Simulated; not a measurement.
Cell and atoms:

```
CELL_PARAMETERS angstrom
2.45617 0.00000 0.00000
-1.22809 2.07393 0.00000
0.00000 0.00000 8.52380
ATOMIC_POSITIONS crystal
C 0.33333 0.66667 0.50000
C 0.66667 0.33333 0.50000
```

Describe what this structure looks like.

Answer. The element is carbon. The cell holds two atoms. Around each C lie three C in a trigonal planar arrangement at 1.38 to 1.41 Å. The contacts within bonding distance build C layers parallel to (001).

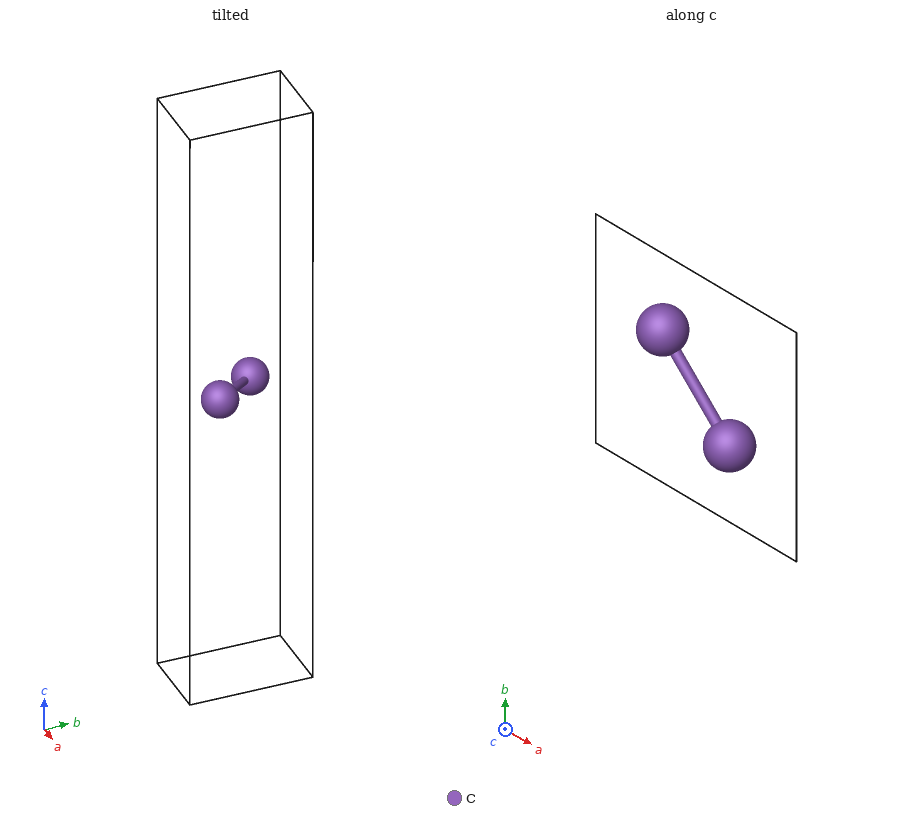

A ball-and-stick rendering, viewed slightly off an axis and along the c axis. The wireframe shows the simulation cell.

Starting structure: a structure listed in the Materials Project. The cell was then strained or its atoms displaced on purpose. An electronic-structure calculation with the program was run on it.

Time and hardware: the LDA single point behind this (2 atoms in its input) took 25 s on one thread of Intel Xeon at 2.5 GHz (Skylake/Cascade Lake), with a peak memory of 0.51 GiB. The host was shared, so the time is rough. The program was a development build.
